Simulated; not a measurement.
ZrO$_{2}$: several calculations on one system

Part 1: Relaxation

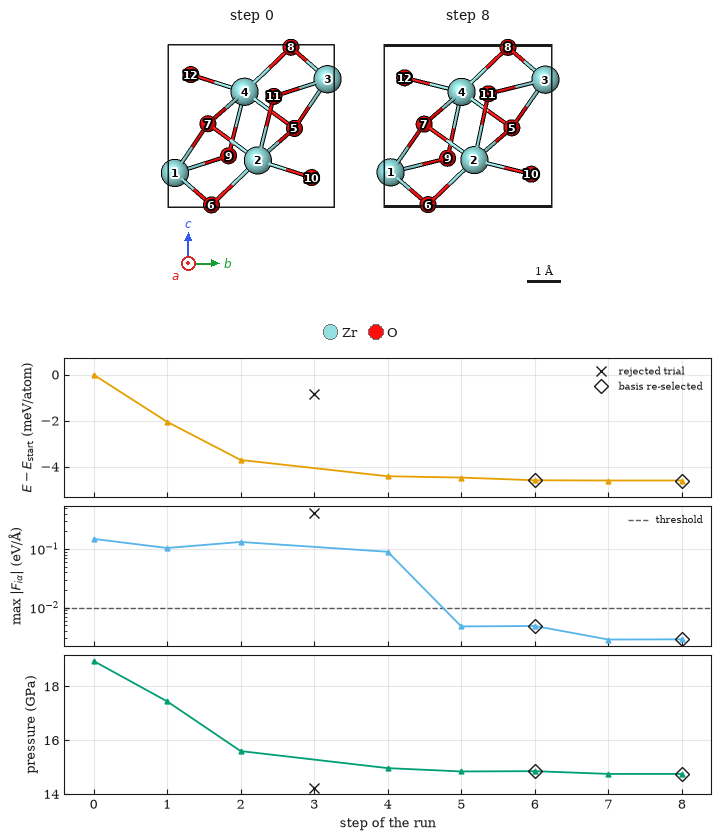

First and last geometry of a relaxation of crystalline ZrO₂ (set up in P2_1/c), with the history of the run. A ball-and-stick model of the cell of the calculation, seen along the a axis.

Case: volume × 0.91, shape and atoms relaxed.

Computed with DFT PBE, scalar-relativistic, plane waves, PAW.

Input file:
```yaml
crystal:
  lattice:
    - [5.0008435839, 0.0, 0.0397097182]
    - [0.0, 5.180678324, 0.0]
    - [-0.783062652, 0.0, 5.0596494672]
  atoms:
    - { symbol: Zr, position: [0.2768436992, 0.0401062614, 0.2112859166] }
    - { symbol: Zr, position: [0.7231563008, 0.5401062614, 0.2887140834] }
    - { symbol: Zr, position: [0.7231563008, 0.9598937386, 0.7887140834] }
    - { symbol: Zr, position: [0.2768436992, 0.4598937386, 0.7112859166] }
    - { symbol: O, position: [0.444744777, 0.7605988908, 0.4855346675] }
    - { symbol: O, position: [0.555255223, 0.2605988908, 0.0144653325] }
    - { symbol: O, position: [0.555255223, 0.2394011092, 0.5144653325] }
    - { symbol: O, position: [0.444744777, 0.7394011092, 0.9855346675] }
    - { symbol: O, position: [0.0849672622, 0.3637976322, 0.3170956561] }
    - { symbol: O, position: [0.9150327378, 0.8637976322, 0.1829043439] }
    - { symbol: O, position: [0.9150327378, 0.6362023678, 0.6829043439] }
    - { symbol: O, position: [0.0849672622, 0.1362023678, 0.8170956561] }
basis:
  ecutwfc: 420
kpoints:
  mp_grid: { grid: [6, 6, 6] }
hamiltonian:
  xc: pbe
scf:
  occupations: { method: gaussian, width: 0.02 }
output:
  forces: true
  stress: true
  eigenvalues: true
relax:
  adjacent_minimum: "off"
  f_tol: 0.01
  max_steps: 30
  cell: { stress_tol: 0.1, fix: [volume] }
```

Launched with:
```bash
dft run input.yaml --threads 4 --pin off --max-ram 10240MiB --backend cpu --events-out ev --progress --plain --runs-dir out
```

Question: What do the curves and the structures tell?

Answer: It converged. The energy falls by 4.6 meV per atom in 5 accepted moves (8 points after the start). The largest force component goes from 0.15 to 0.0029 eV/Å. Pressure: 18.95 GPa at the start and 14.75 GPa at the end. The line search rejected the trial step at point 3 of the run, counted from 0. The SCF was repeated twice at an unchanged geometry on a basis and grid sized afresh for the cell, which shifted the energy by 0.1 meV per atom at most. The largest moves relative to the cell, 0.11 Å, are those of O9, O10, O11 and O12. O9 goes along [1 2 −2]. By element the largest moves are O 0.11 Å, Zr 0.02 Å. The drawn cell changes at constant volume: a 5.001 → 4.992 Å (−0.2 %), b 5.181 → 5.230 Å (+0.9 %), c 5.120 → 5.067 Å (−1.0 %), β 98.3° → 97.2°. Some distances before and after: Zr1–O12 2.163 → 2.207 Å, Zr1–O9 2.044 → 2.071 Å, Zr1–Zr2 3.405 → 3.431 Å, Zr1–Zr3 3.284 → 3.310 Å. Bond angles that change, for instance: Zr3–O12–Zr4 143.6° → 140.4°, Zr1–O12–Zr4 105.9° → 103.7°. The space group stays P2_1/c (No. 14).

Part 2: Relaxation

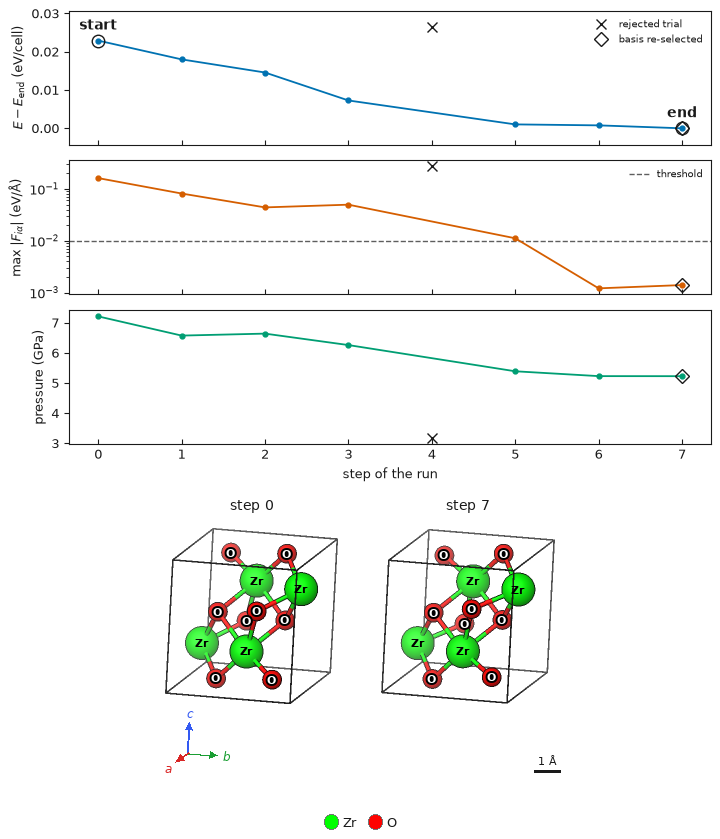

First and last geometry of a relaxation of solid ZrO2 (set up in P2_1/c), with the history of the run. The picture is a ball-and-stick view of the cell of the calculation, seen slightly off an axis.

Case: volume × 0.97, shape and atoms relaxed.

The calculation used an electronic-structure code, DFT PBE, scalar-relativistic, plane waves, PAW.

Input
```yaml
crystal:
  lattice:
    - [5.137264801, 0.0, -0.0242047663]
    - [0.0, 5.1889495799, 0.0]
    - [-0.8705841796, 0.0, 5.2522085955]
  atoms:
    - { symbol: Zr, position: [0.2757682556, 0.0437749745, 0.2100198033] }
    - { symbol: Zr, position: [0.7242317444, 0.5437749745, 0.2899801967] }
    - { symbol: Zr, position: [0.7242317444, 0.9562250255, 0.7899801967] }
    - { symbol: Zr, position: [0.2757682556, 0.4562250255, 0.7100198033] }
    - { symbol: O, position: [0.4509608716, 0.7567246677, 0.475552455] }
    - { symbol: O, position: [0.5490391284, 0.2567246677, 0.024447545] }
    - { symbol: O, position: [0.5490391284, 0.2432753323, 0.524447545] }
    - { symbol: O, position: [0.4509608716, 0.7432753323, 0.975552455] }
    - { symbol: O, position: [0.0649807688, 0.3263205716, 0.3500361647] }
    - { symbol: O, position: [0.9350192312, 0.8263205716, 0.1499638353] }
    - { symbol: O, position: [0.9350192312, 0.6736794284, 0.6499638353] }
    - { symbol: O, position: [0.0649807688, 0.1736794284, 0.8500361647] }
basis:
  ecutwfc: 420
kpoints:
  mp_grid: { grid: [6, 6, 6] }
hamiltonian:
  xc: pbe
scf:
  occupations: { method: gaussian, width: 0.02 }
output:
  forces: true
  stress: true
  eigenvalues: true
relax:
  adjacent_minimum: "off"
  f_tol: 0.01
  max_steps: 30
  cell: { stress_tol: 0.1, fix: [volume] }
```

Run as
```bash
dft run input.yaml --threads 4 --pin off --max-ram 10240MiB --backend cpu --events-out ev --progress --plain --runs-dir out
```

### What do the curves and the structures tell?

It converged. After 5 accepted moves (7 points after the start) the energy has fallen by 22.9 meV per cell of the calculation. The largest force component goes from 0.16 to 0.0014 eV/Å. The pressure goes from 7.21 to 5.23 GPa. The line search rejected the trial step at point 4 of the run, counted from 0. The SCF was repeated once at an unchanged geometry on a basis and grid sized afresh for the cell, which shifted the energy by 0.8 meV per cell of the calculation at most. The largest moves relative to the cell, 0.14 Å, are those of O9, O10, O11 and O12. O11 goes along [−1 −2 2]. By element the largest moves are O 0.14 Å, Zr 0.01 Å. The drawn cell changes at constant volume: a 5.137 → 5.124 Å (−0.3 %), b 5.189 → 5.232 Å (+0.8 %), c 5.324 → 5.287 Å (−0.7 %), β 99.7° → 99.3°. Near-neighbour distances that change, for instance: Zr1–Zr3 3.500 → 3.459 Å, Zr1–O8 2.275 → 2.245 Å, Zr1–O6 2.153 → 2.181 Å, Zr1–O12 2.145 → 2.170 Å. The space group stays P2_1/c (No. 14). The run took 3.3 min on 4 threads of AMD EPYC (Zen 3), with other jobs on the host, peak memory 0.89 GiB.

Part 3: A change

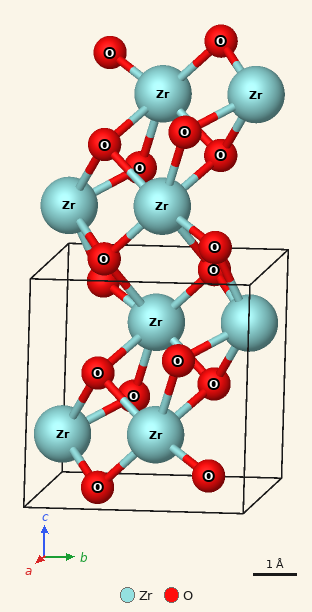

The starting point is a crystal of ZrO$_{2}$ (set up in P2_1/c). The picture is a ball-and-stick view of the cell of the calculation, repeated 1 × 1 × 2 with one cell outlined, seen slightly off an axis.

All numbers below come from DFT PBE, scalar-relativistic, plane waves, PAW. Set-up: plane-wave cutoff 420 eV; k-point mesh 6 × 6 × 6; occupations gaussian; smearing width 0.02 eV; no spin polarisation.

Now this is done to it. The volume is changed by −6.0 %. The cell's shape and the atoms are relaxed at that volume.

Predict the response.

It costs 22.6 meV per atom. Pressure: 0.0 GPa before, 9.7 GPa after. The drawn cell changes as follows: a 5.190 → 5.055 Å (−2.6 %), b 5.242 → 5.237 Å (−0.1 %), c 5.378 → 5.176 Å (−3.8 %), β 99.7° → 98.3°; the volume changes by −6.0 %. The largest moves relative to the cell, 0.29 Å, are those of O atoms. By element the largest moves are O 0.29 Å, Zr 0.02 Å. Among the bonded contacts that change: O–Zr 2.299 → 2.203 Å, O–Zr 2.271 → 2.212 Å, O–Zr 2.083 → 2.035 Å, O–Zr 2.169 → 2.128 to 2.187 Å. The space group stays P2_1/c (No. 14).

Drawn alike, the variant:

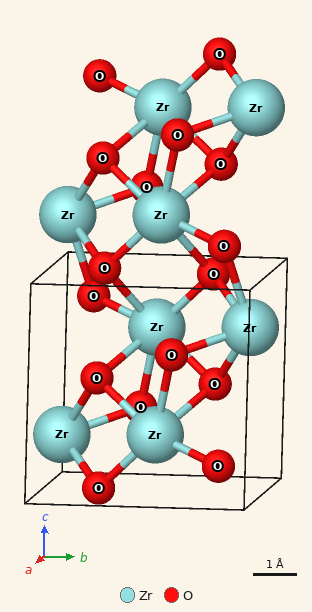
